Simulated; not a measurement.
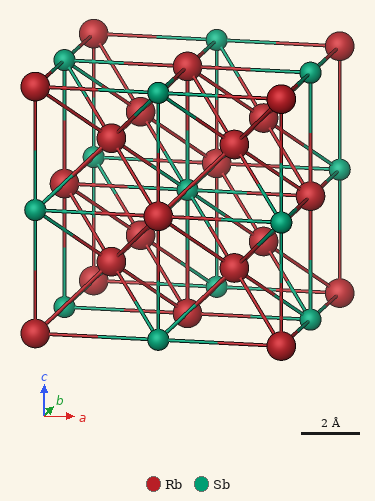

Phonons of a crystal of Rb3Sb, space group Fm-3m (No. 225), at the zone centre of a doubled cell. The picture is a ball-and-stick view of the conventional cell (2 times the calculation's cell), seen slightly off an axis. Lengths and directions refer to the drawn axes.

All numbers below come from DFT PBEsol, scalar-relativistic, plane waves, PAW. Set-up: plane-wave cutoff 420 eV; k-point mesh 6 × 6 × 4; occupations gaussian; smearing width 0.05 eV; no spin polarisation.

Frequencies are those without the non-analytic (LO–TO) term.

> List the modes.

The calculation's cell holds 8 atoms, so there are 21 modes besides the translations, in 11 levels. One level is unstable (imaginary frequency).

```csv
level,degeneracy,frequency (cm⁻¹),origin
1,2,19i,zone boundary
2,1,40,zone boundary
3,3,45,zone centre
4,1,56,zone boundary
5,2,60,zone boundary
6,2,60,zone boundary
7,3,76,zone centre
8,1,78,zone boundary
9,3,82,zone centre
10,1,85,zone boundary
11,2,90,zone boundary
```

The modes drawn as arrows (one member of each degenerate set), 6 of the levels:

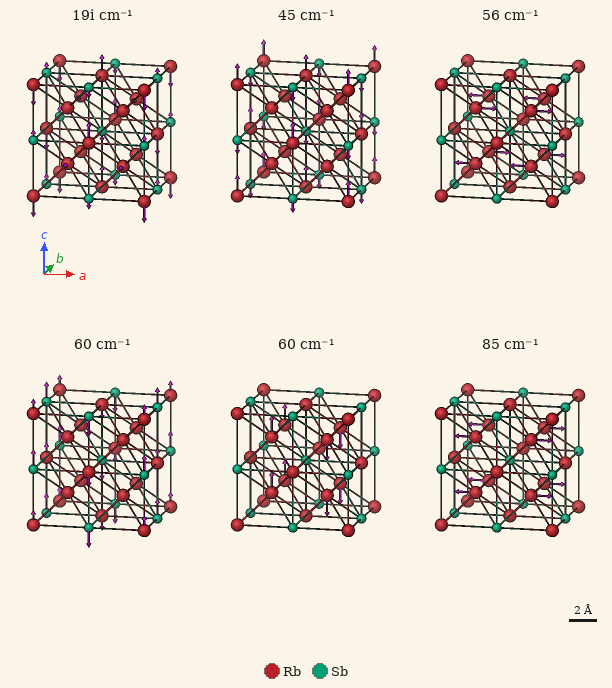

The PBEsol phonon run behind this took 2.4 min on 2 threads of Arm Neoverse V1, with a peak memory of 1.1 GiB. Command: `dft run input.yaml --threads 2 --pin off --max-ram 5120MiB --backend cpu --events-out ev --progress --plain --runs-dir out`. The host was shared with other jobs. The program was a development build.
